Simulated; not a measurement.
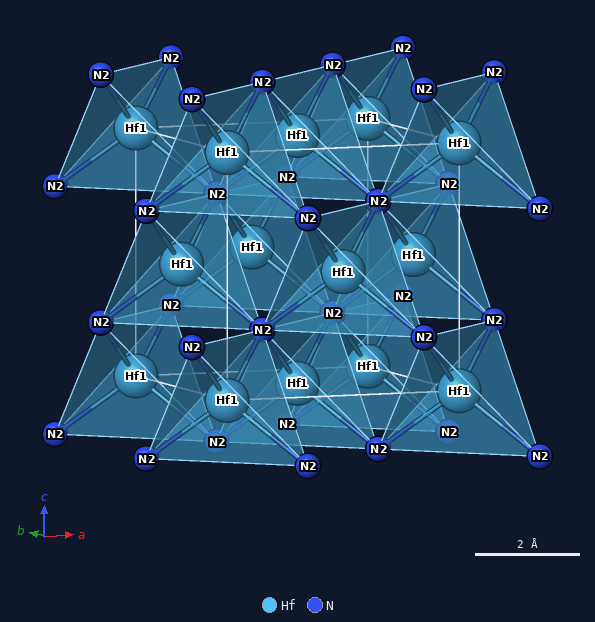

Figure 1. The structure as given in the input (polyhedral view of the cell 4 times as large as that of the calculation, set on its symmetry axes, seen at an oblique angle; polyhedra are completed across the faces of the cell; atoms are numbered from 1 in the order of the input). An atom can appear more than once, as a periodic image.

# What a change does: geometry relaxation on HfN

System: HfN (F-43m, 2 atoms in the cell).
Method of run 1: DFT, LDA, plane waves, PAW, no spin polarisation.

The structure derives from a Materials Project entry. Text and figures count atoms from 1; the logs count them from 0 in places.

Input, run 1:
```yaml
crystal:
  lattice:
    - [0.0, 2.4159666999, 2.4159666999]
    - [2.4159666999, 0.0, 2.4159666999]
    - [2.4159666999, 2.4159666999, 0.0]
  atoms:
    - { symbol: Hf, position: [0.0, 0.0, 0.0] }
    - { symbol: "N", position: [0.75, 0.75, 0.75] }
basis:
  ecutwfc: 420
kpoints:
  mp_grid: { grid: [16, 16, 16] }
hamiltonian:
  xc: lda
scf:
  occupations: { method: gaussian, width: 0.1 }
  convergence: { dr2_threshold: 1.0e-11 }
output:
  forces: true
  eigenvalues: true
  stress: true
relax:
  adjacent_minimum: "off"
  f_tol: 0.005
  max_steps: 80
  cell: { stress_tol: 0.05 }
```

Command:
```bash
dft run input.yaml --threads 2 --pin off --max-ram 5120MiB --backend cpu --events-out ev --progress --plain --runs-dir out
```

Hardware: 2 threads of Arm Neoverse V2, 24 GiB of memory available, shared host.

Output, shortened to warnings, some set-up lines, iterations and results (run 1):
```
Basis set: ecut = 420 eV, 537 PW (Γ)
Symmetry: 24 space group operations
k-points: 145 of 4096 (time reversal used)
Initial density: superposition of atomic densities (neutral atoms: chi_scale 0, normalization atom), corrected by the library's trained network
[...]
SCF iter   1: F=—  HF=-15853.906559 eV  |F-HF|=—  |Δ(HF+E_count)|=         —  Δρ=1.50e-2  dr2=6.94e-2  ethr=1.77e-3  ⟨swp⟩=4.6  Hψ=11448  notcnv=0
SCF iter   2: F=—  HF=-15853.890855 eV  |F-HF|=—  |Δ(HF+E_count)|=   1.57e-2  Δρ=4.21e-3  dr2=3.80e-3  ethr=2.24e-4  ⟨swp⟩=2.0  Hψ=4411  notcnv=0  defer=52
SCF iter   3: F=—  HF=-15853.890290 eV  |F-HF|=—  |Δ(HF+E_count)|=   5.65e-4  Δρ=2.16e-3  dr2=1.02e-3  ethr=1.22e-5  ⟨swp⟩=2.0  Hψ=4227  notcnv=0  defer=52
SCF iter   4: F=—  HF=-15853.890123 eV  |F-HF|=—  |Δ(HF+E_count)|=   1.67e-4  Δρ=1.12e-3  dr2=3.04e-4  ethr=3.31e-6  ⟨swp⟩=2.3  Hψ=4800  notcnv=0  defer=52
SCF iter   5: F=—  HF=-15853.890076 eV  |F-HF|=—  |Δ(HF+E_count)|=   4.62e-5  Δρ=3.61e-4  dr2=3.69e-5  ethr=9.79e-7  ⟨swp⟩=2.5  Hψ=4788  notcnv=0  defer=52
[... 31 lines ...]
SCF iter   3: F=—  HF=-15853.890141 eV  |F-HF|=—  |Δ(HF+E_count)|=  2.07e-10  Δρ=2.40e-6  dr2=2.55e-10  ethr=3.68e-12  ⟨swp⟩=2.0  Hψ=4064  notcnv=0
SCF iter   4: F=—  HF=-15853.890141 eV  |F-HF|=—  |Δ(HF+E_count)|=  9.46e-11  Δρ=2.92e-7  dr2=1.05e-11  ethr=1.00e-12  ⟨swp⟩=2.0  Hψ=4320  notcnv=0
SCF iter   5: F=-15853.890141 eV  HF=-15853.890141 eV  |F-HF|=1.82e-12  |Δ(HF+E_count)|=  3.64e-12  Δρ=4.10e-8  dr2=2.59e-13  ethr=1.00e-12  ⟨swp⟩=5.6  Hψ=12973  notcnv=0
SCF 4 converged in 5 iterations: F = -15853.890141 eV  dr2 = 2.59e-13
relax step   4: F+E_penalty+E_count = -15853.89014133 eV  Δ(F+E_penalty+E_count) = +1.313e-4 eV  max|allowed force component| = 2.868e-16 eV/Å  Δτ_max = 0.0000 Å  P = -0.008 …
basis re-selected at this cell: Δ(F+E_penalty+E_count) = +1.313e-4 eV, ΔP = -0.008 GPa vs the last step (what re-selecting the basis moved, of the pressure what is left beyond the Pulay correction that the steps carried, after the strain that the cell walked since its last selection, with what the …
SCF converged after 5 iterations
Free energy (F): -15853.890141 eV
Harris-Foulkes:  -15853.890141 eV  (|F-HF|=1.82e-12)
Internal energy: -15853.887693 eV  (E = F + TS)
E sigma→0 (E₀):  -15853.888917 eV
Entropy (-TS):   -0.002448 eV (-1.224 meV/atom)
Fermi energy:    18.463133 eV
--- Per-component energies (eV) ---
  E_band       = 26.933630
  E_kinetic    = 556.620509
  E_local      = -5532.582975  (includes V_loc(G=0)·N_el)
  E_nonlocal   = -1184.529131
  E_hartree    = 2569.079312
  E_xc         = -357.683873
  E_vxc        = -343.466693  (∫ρ·V_xc dr)
  E_paw        = -6804.789252  (= ΣΔE_a)
  E_vpaw       = 1392.733203  (= ΣTr[D̂ρ^β])
  E_aug_tail   = 0.000088  (compensation charges beyond the density's cutoff)
  E_ewald      = -5102.539659
  E_core_change = 2.537287  (= ΣΔE_core)
  E_smearing   = -0.002448  (= −TS)
  E_closure    = 0.000000  (closes the sum)
  Σ components = -15853.890141   (vs F -15853.890141, Δ=0.00e0)
--- Forces (eV/Å), atoms counted from 1 ---
  atom   1  Hf    -0.00000000     0.00000000     0.00000000
  atom   2  N      0.00000000    -0.00000000    -0.00000000
  max |Σ_I F_I| component: 1.48e-16 eV/Å
--- Stress (GPa, compression-positive) ---
       -0.007956      -0.000000      -0.000000
       -0.000000      -0.007956       0.000000
       -0.000000       0.000000      -0.007956
  P = ⅓ Tr σ = -0.0080 GPa (-0.080 kbar)
--- Relaxed structure (3 steps of the walk, 3 accepted, 1 SCFs on fresh bases) ---
  F+E_penalty+E_count = -15853.89014133 eV   max|allowed force component| = 2.868e-16 eV/Å   (the final SCF, on the basis selected at the relaxed cell)
  cell:  # Å, volume = 28.1562 Å³
    - [0.0, 2.414614581353576, 2.414614581353576]
    - [2.414614581353576, 1.3247967285528529e-33, 2.414614581353576]
    - [2.414614581353576, 2.414614581353576, 4.280112507632295e-33]
  atoms:
    - { symbol: Hf, position: [8.93491818170911e-34, -3.288315613342757e-34, -1.2920755288791241e-33] }
    - { symbol: N, position: [0.7499999999999999, 0.7499999999999999, 0.7499999999999999] }
```

The input of run 2 differs as follows (lines with − go, lines with + come):
```diff
-  convergence: { dr2_threshold: 1.0e-11 }
+  write_density: true
+  write_potential: true
+  elf: true
+  volumetric_format: npy
```

How does run 2 compare with run 1?

Both reach the same energy, so the change doesn't alter the result. The SCF takes 23 iterations over all geometry steps against 33.

Output, shortened to warnings, some set-up lines, iterations and results (run 2):
```
Basis set: ecut = 420 eV, 537 PW (Γ)
Symmetry: 24 space group operations
k-points: 145 of 4096 (time reversal used)
Initial density: superposition of atomic densities (neutral atoms: chi_scale 0, normalization atom), corrected by the library's trained network
[...]
SCF iter   1: F=—  HF=-15853.906559 eV  |F-HF|=—  |Δ(HF+E_count)|=         —  Δρ=1.50e-2  dr2=6.94e-2  ethr=1.77e-3  ⟨swp⟩=4.6  Hψ=11448  notcnv=0
SCF iter   2: F=—  HF=-15853.890855 eV  |F-HF|=—  |Δ(HF+E_count)|=   1.57e-2  Δρ=4.21e-3  dr2=3.80e-3  ethr=2.24e-4  ⟨swp⟩=2.0  Hψ=4411  notcnv=0  defer=52
SCF iter   3: F=—  HF=-15853.890290 eV  |F-HF|=—  |Δ(HF+E_count)|=   5.65e-4  Δρ=2.16e-3  dr2=1.02e-3  ethr=1.22e-5  ⟨swp⟩=2.0  Hψ=4227  notcnv=0  defer=52
SCF iter   4: F=—  HF=-15853.890123 eV  |F-HF|=—  |Δ(HF+E_count)|=   1.67e-4  Δρ=1.12e-3  dr2=3.04e-4  ethr=3.31e-6  ⟨swp⟩=2.3  Hψ=4800  notcnv=0  defer=52
SCF iter   5: F=—  HF=-15853.890076 eV  |F-HF|=—  |Δ(HF+E_count)|=   4.62e-5  Δρ=3.61e-4  dr2=3.69e-5  ethr=9.79e-7  ⟨swp⟩=2.5  Hψ=4788  notcnv=0  defer=52
[... 21 lines ...]
SCF iter   3: F=—  HF=-15853.890142 eV  |F-HF|=—  |Δ(HF+E_count)|=  2.98e-10  Δρ=2.53e-6  dr2=4.77e-10  ethr=5.73e-12  ⟨swp⟩=2.0  Hψ=5077  notcnv=0
SCF iter   4: F=—  HF=-15853.890142 eV  |F-HF|=—  |Δ(HF+E_count)|=  2.16e-10  Δρ=4.35e-7  dr2=6.26e-11  ethr=1.54e-12  ⟨swp⟩=2.0  Hψ=5145  notcnv=0
SCF iter   5: F=-15853.890142 eV  HF=-15853.890142 eV  |F-HF|=1.82e-12  |Δ(HF+E_count)|=  2.36e-11  Δρ=3.01e-7  dr2=1.93e-11  ethr=1.00e-12  ⟨swp⟩=5.8  Hψ=13358  notcnv=0
SCF 4 converged in 5 iterations: F = -15853.890142 eV  dr2 = 1.93e-11
relax step   4: F+E_penalty+E_count = -15853.89014151 eV  Δ(F+E_penalty+E_count) = +1.313e-4 eV  max|allowed force component| = 3.793e-16 eV/Å  Δτ_max = 0.0000 Å  P = -0.008 …
basis re-selected at this cell: Δ(F+E_penalty+E_count) = +1.313e-4 eV, ΔP = -0.008 GPa vs the last step (what re-selecting the basis moved, of the pressure what is left beyond the Pulay correction that the steps carried, after the strain that the cell walked since its last selection, with what the …
SCF converged after 5 iterations
Free energy (F): -15853.890142 eV
Harris-Foulkes:  -15853.890142 eV  (|F-HF|=1.82e-12)
Internal energy: -15853.887693 eV  (E = F + TS)
E sigma→0 (E₀):  -15853.888917 eV
Entropy (-TS):   -0.002448 eV (-1.224 meV/atom)
Fermi energy:    18.463174 eV
--- Per-component energies (eV) ---
  E_band       = 26.934924
  E_kinetic    = 556.620670
  E_local      = -5532.577762  (includes V_loc(G=0)·N_el)
  E_nonlocal   = -1184.529090
  E_hartree    = 2569.077397
  E_xc         = -357.683926
  E_vxc        = -343.466759  (∫ρ·V_xc dr)
  E_paw        = -6804.789309  (= ΣΔE_a)
  E_vpaw       = 1392.733057  (= ΣTr[D̂ρ^β])
  E_aug_tail   = 0.000088  (compensation charges beyond the density's cutoff)
  E_ewald      = -5102.543048
  E_core_change = 2.537287  (= ΣΔE_core)
  E_smearing   = -0.002448  (= −TS)
  E_closure    = 0.000000  (closes the sum)
  Σ components = -15853.890142   (vs F -15853.890142, Δ=0.00e0)
--- Forces (eV/Å), atoms counted from 1 ---
  atom   1  Hf     0.00000000     0.00000000     0.00000000
  atom   2  N     -0.00000000    -0.00000000    -0.00000000
  max |Σ_I F_I| component: 5.55e-17 eV/Å
--- Stress (GPa, compression-positive) ---
       -0.007519      -0.000000      -0.000000
       -0.000000      -0.007519       0.000000
       -0.000000       0.000000      -0.007519
  P = ⅓ Tr σ = -0.0075 GPa (-0.075 kbar)
--- Relaxed structure (3 steps of the walk, 3 accepted, 1 SCFs on fresh bases) ---
  F+E_penalty+E_count = -15853.89014151 eV   max|allowed force component| = 3.793e-16 eV/Å   (the final SCF, on the basis selected at the relaxed cell)
  cell:  # Å, volume = 28.1561 Å³
    - [1.2228892878949414e-33, 2.4146129775421117, 2.4146129775421117]
    - [2.4146129775421117, 2.8024546180925743e-33, 2.4146129775421117]
    - [2.4146129775421117, 2.4146129775421117, 4.483927388948119e-33]
  atoms:
    - { symbol: Hf, position: [7.041645555845098e-34, -1.0230315241510803e-33, -8.370257924872473e-34] }
[...]
```

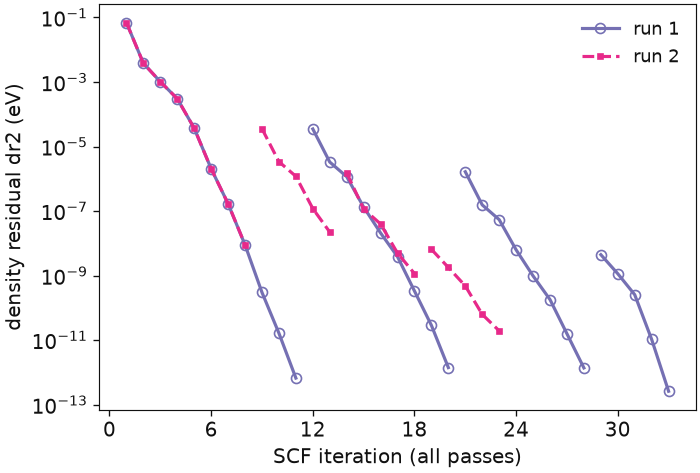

Figure 2. Convergence of the two runs: density residual dr2 against the SCF iteration. A break in a curve parts two SCF passes. Run 1 takes 33 iterations in all, and run 2 takes 23.

The two runs side by side:

| quantity | run 1 | run 2 |
| --- | --- | --- |
| outcome | converged | converged |
| free energy per atom (eV) | −7926.9451 | −7926.9451 |
| energy per atom, smearing taken to zero (eV) | −7926.9445 | −7926.9445 |
| gap on the mesh (eV) | 0.00 | 0.00 |
| pressure (GPa) | −0.01 | −0.01 |
| largest force (eV/Å) | 0.000 | 0.000 |
| SCF iterations | 33 | 23 |
| irreducible k-points | 145 | 145 |
| wall time (shared host) | 17 s | 18 s |

For both runs: Spin–orbit coupling is left out, which matters for Hf. The cell holds an odd number of electrons but the run has no spin polarisation.
